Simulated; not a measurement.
# Calculations on ZnSn$_{15}$S$_{32}$

Part 1: Relaxation

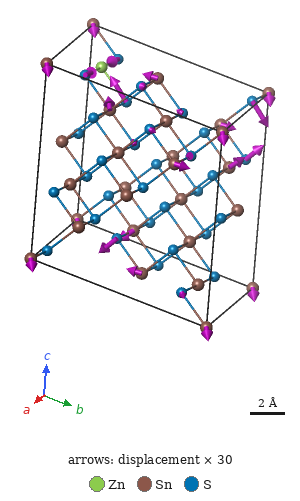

This is a relaxation of a defect cell of composition ZnSn₁₅S₃₂. The starting structure is drawn; purple arrows show the displacements, 30 times their true length.

Style: ball-and-stick. Shown: the cell of the calculation, slightly off an axis.

Case: Zn on a Sn site (a), charge +0, atoms relaxed at the host's cell.

Computed with an electronic-structure code, DFT PBE, scalar-relativistic, plane waves, PAW. (plane-wave cutoff 420 eV; k-point mesh 2 × 2 × 2; occupations gaussian; smearing width 0.01 eV; mesh shifted by (0.5, 0.5, 0.5); no spin polarisation; atoms relaxed in a fixed cell; force threshold 0.025 eV/Å; at most 45 steps)

Question: Which element moves most?

Answer: Sulfur: up to 0.063 Å, against 0.041 Å for tin.

Question: Describe the change and its energy.

Answer: The largest moves, 0.063 Å, are those of S atoms. Largest moves by element: S 0.063 Å, Sn 0.041 Å. Zn stays in place. The lattice vectors keep their values. Among the contacts that change: S–Zn 2.599 → 2.537 Å, S–Sn 2.599 → 2.572 Å, S–Sn 2.599 → 2.621 Å. The energy falls by 0.104 eV per cell of the calculation in 3 geometry steps. Largest force component: 0.42 eV/Å at the start, 0.021 eV/Å at the end.

Part 2: Relaxation

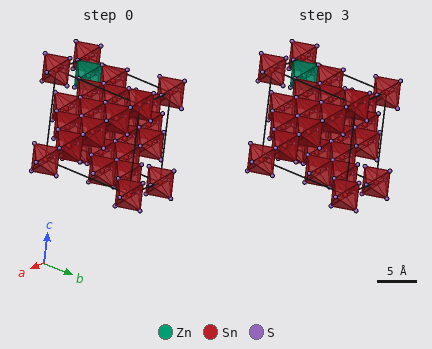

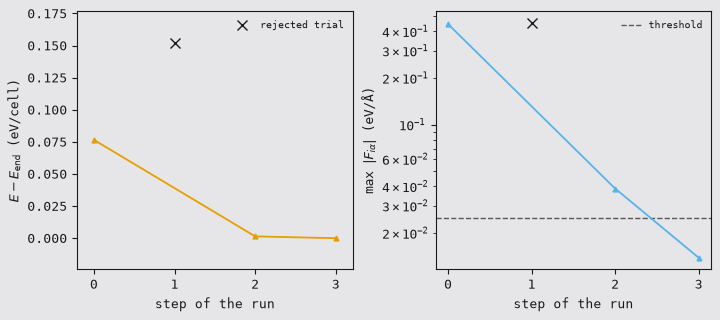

First and last geometry of a relaxation of a defect cell of composition ZnSn₁₅S₃₂ (cell charge −2), with the history of the run. Style: polyhedral. Shown: the cell of the calculation, slightly off an axis.

Case: Zn on a Sn site (a), charge -2, atoms relaxed at the host's cell.

The calculation used DFT PBE, scalar-relativistic, plane waves, PAW. Settings: plane-wave cutoff 420 eV; k-point mesh 2 × 2 × 2; occupations gaussian; smearing width 0.01 eV; mesh shifted by (0.5, 0.5, 0.5); no spin polarisation; atoms relaxed in a fixed cell; force threshold 0.025 eV/Å; at most 45 steps.

Question: Did the run converge, and what did it change?

Answer: It converged. After 2 accepted moves (3 points after the start) the energy has fallen by 76.6 meV per cell of the calculation. Largest force component: 0.45 eV/Å at the start, 0.014 eV/Å at the end. The line search rejected the trial step at point 1 of the run, counted from 0. The largest moves, 0.049 Å, are those of S atoms. Largest moves by element: S 0.049 Å, Sn 0.027 Å. Zn stays in place. The cell stays as it was. Among the contacts that change: S–Zn 2.551 → 2.600 Å, S–Sn 2.554 → 2.533 Å, S–Sn 2.629 → 2.647 Å, S–Sn 2.592 → 2.582 Å. Bond angles that change, for instance: S–Sn–S 89.5° → 91.7°. The run took 3.1 min on 4 threads of Arm Neoverse V1, on a shared host, peak memory 4.1 GiB.

Limits of the set-up: the cell is charged, on a uniform background, and energies carry no finite-size correction.

Part 3: Defect

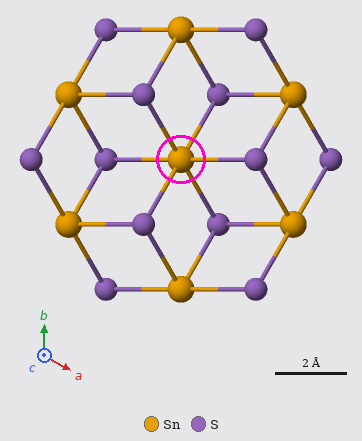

Perfect SnS₂. Style: ball-and-stick. Shown: the atoms within 4.6 Å of one point, in a slice 3.4 Å thick across the line of sight, along the c axis.

Computed with DFT PBE, scalar-relativistic, plane waves, PAW. Settings: plane-wave cutoff 420 eV; k-point mesh 2 × 2 × 2; occupations gaussian; smearing width 0.01 eV; mesh shifted by (0.5, 0.5, 0.5); collinear spin. The cell is small and the k-mesh coarse, so the numbers are rough. A uniform background neutralises the charged cell. The axes drawn are those of the host's conventional cell.

A tin atom is replaced by zinc at the ringed place, in charge state −1. The supercell has 48 sites, and the atoms are relaxed at the host's cell.

Question: Predict the relaxed surroundings of the defect.

Answer: In the host the Sn atom has 6 S at 2.60 Å; the Zn atom ends with 6 S at 2.55 to 2.56 Å. Of the host's atoms, a tin atom moves furthest from its site, by 0.06 Å.

The relaxed defect, seen from the same direction:

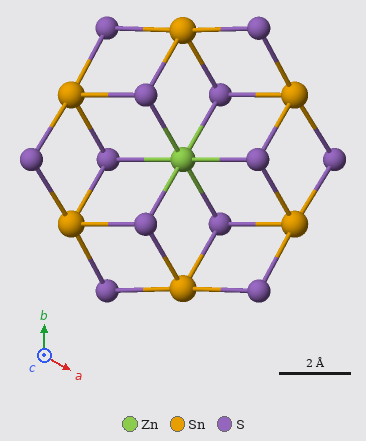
